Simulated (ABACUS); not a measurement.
# BAs: 7 runs along one coordinate

System: BAs (2 atoms in the cell).
Method: Kohn-Sham DFT of a periodic cell, PBE, spin-orbit coupling, PseudoDojo NC FR 0.4 PBE stringent, no spin polarisation (ABACUS 3.10.1).

The 7 runs differ only in the geometry, by an even scaling of the cell at fixed fractional positions. The structure derives from an entry of the Crystallography Open Database.

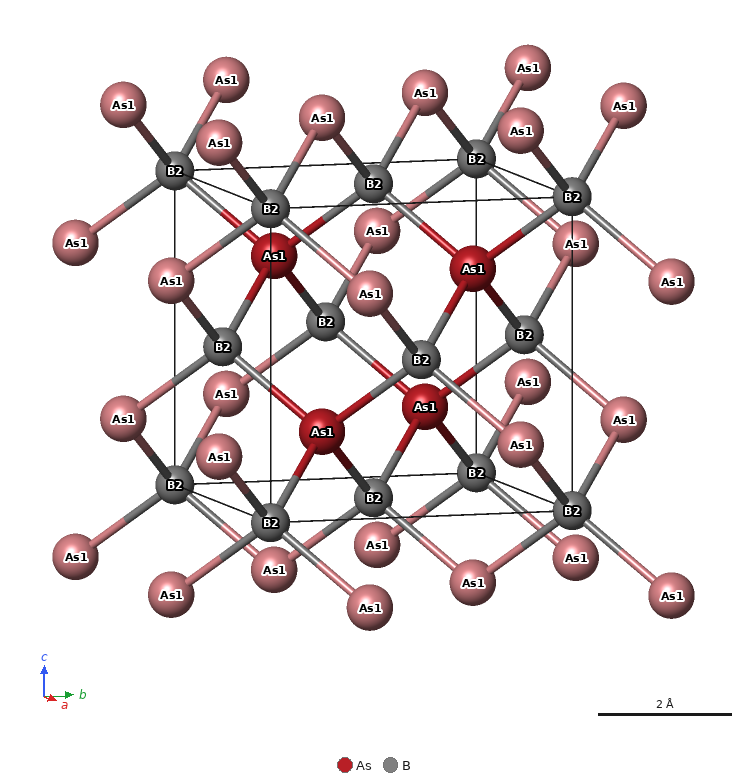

Figure 1. The structure of run 4 (ball-and-stick view of the cell 4 times as large as that of the calculation, set on its symmetry axes, seen slightly off an axis; neighbours outside the cell are drawn fainter; atoms are numbered from 1 in the order of the input).

### Input file of run 4
```
INPUT_PARAMETERS
suffix              BAs
calculation         scf
basis_type          lcao
pseudo_dir          ./
orbital_dir         ./
latname             fcc
symmetry            0
dft_functional      pbe
ecutwfc             105
pseudo_rcut         10
nspin               4
nbands              34
ks_solver           genelpa
smearing_method     fd
smearing_sigma      0.00367493
scf_thr             1e-07
scf_nmax            100
mixing_type         broyden
mixing_beta         0.4
cal_force           1
cal_stress          1
noncolin            0
lspinorb            1
out_mul             1
```

### File STRU of run 4
```
ATOMIC_SPECIES
As 74.9216 As.upf
B 10.8100 B.upf

NUMERICAL_ORBITAL
As_confined-atom_7au_3s3p2d.orb
B_confined-atom_7au_2s2p1d.orb

LATTICE_CONSTANT
9.0272216973

ATOMIC_POSITIONS
Direct

As
0.0
1
0.2500000000 0.2500000000 0.2500000000 1 1 1

B
0.0
1
0.0000000000 0.0000000000 0.0000000000 1 1 1
```

### File KPT of run 4
```
K_POINTS
0
Gamma
6 6 6 0 0 0
```

Command:
```bash
OMP_NUM_THREADS=1 mpirun -np 4 abacus > log
```

Lattice vectors (Å) and fractional positions of run 4:
```
  -2.388500    0.000000    2.388500
   0.000000    2.388500    2.388500
  -2.388500    2.388500    0.000000
As  0.250000  0.250000  0.250000
B   0.000000  0.000000  0.000000
```

Run 2 differs from it as follows:
```diff
-9.0272216973
+8.9052172590
```

### Results, with one run withheld

```tsv
run	volume per atom (Å³)	free energy per atom, from the lowest run given (meV)	pressure (GPa)	gap on the mesh (eV)
1	12.809	61.09	15.89	1.25
2	13.081	?	?	?
3	13.354	20.03	8.51	1.27
4	13.626	8.32	5.33	1.28
5	13.899	1.84	2.43	1.29
6	14.171	0.00	−0.20	1.31
7	14.444	2.72	−2.59	1.32
```

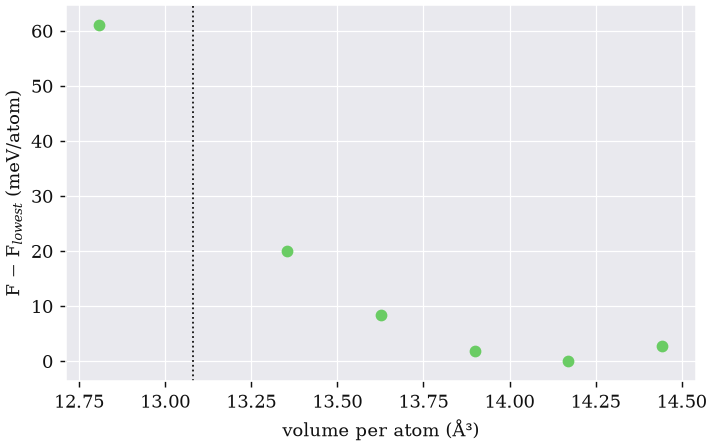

Figure 2. Free energy per atom of the runs given; the dotted line marks run 2.

Fit the runs given and predict run 2.

A cubic polynomial in V^(−2/3) (the Birch–Murnaghan form), fitted to the 6 runs given, misses them by at most 0.05 meV per atom. With x = V^(−2/3) − 0.17466 Å⁻², it reads F = 6.0653 + 3310.5 x + 4.5078e+05 x² − 7.204e+05 x³ (meV per atom). At run 2 it gives 37.50 meV per atom, and the run itself gives 37.24. The slope of the fit gives a pressure −dF/dV of 12.02 GPa there, and the run prints 12.02 GPa. The fit has its minimum at 14.139 Å³ per atom, where V d²F/dV² gives 135 GPa: the bulk modulus at this level, since symmetry fixes the shape and the positions. The gap on the mesh goes, without turning, from 1.25 eV in run 1 to 1.32 eV in run 7; run 2 has 1.26 eV. These are gaps of this functional on this mesh, which can miss the band edges; they aren't the measured gap.

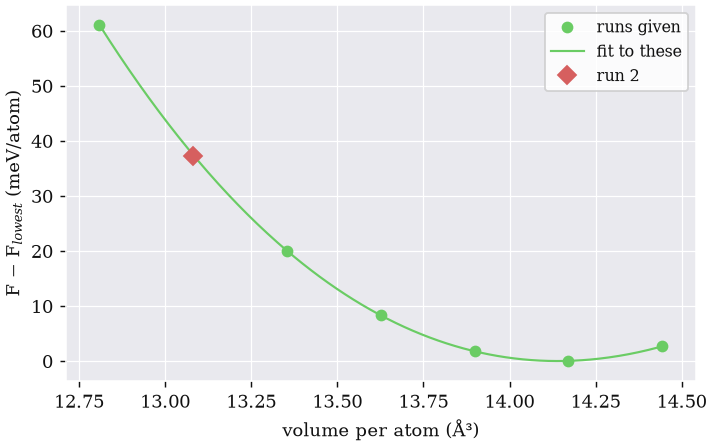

Figure 3. The fit and the withheld run.

### Some lines of the output (run 2)
```
[...]
 E_Fermi        0.9714321359         13.2170122692
 E_Fermi        0.9843624720         13.3929385162
 E_Fermi        0.9929042904         13.5091559186
 E_Fermi        0.9932336952         13.5136377005
 E_Fermi        0.9932112551         13.5133323871
 E_Fermi        0.9932967278         13.5144953035
 E_Fermi        0.9933051789         13.5146102854
 E_Fermi        0.9933077479         13.5146452395
 E_KS(sigma->0) -616.2904570214      -8385.0618385156
 E_Fermi        0.9933072897         13.5146390049
 final etot is -8385.0618386 eV
 EFERMI = 13.514639005 eV
 TOTAL-PRESSURE: 120.183545 KBAR
 !FINAL_ETOT_IS -8385.0618385929174110 eV
```

Notes: Points of doubt noted for this run: home made orbitals.

Run times: 7 timed runs behind this (PBE equation of state with spin-orbit coupling; inputs of 2 atoms) needed 15 to 18 s of wall time each (median 17 s), on 4 MPI ranks of Intel Xeon 6975P-C (Granite Rapids). The hosts were shared with other jobs, which can slow a run.
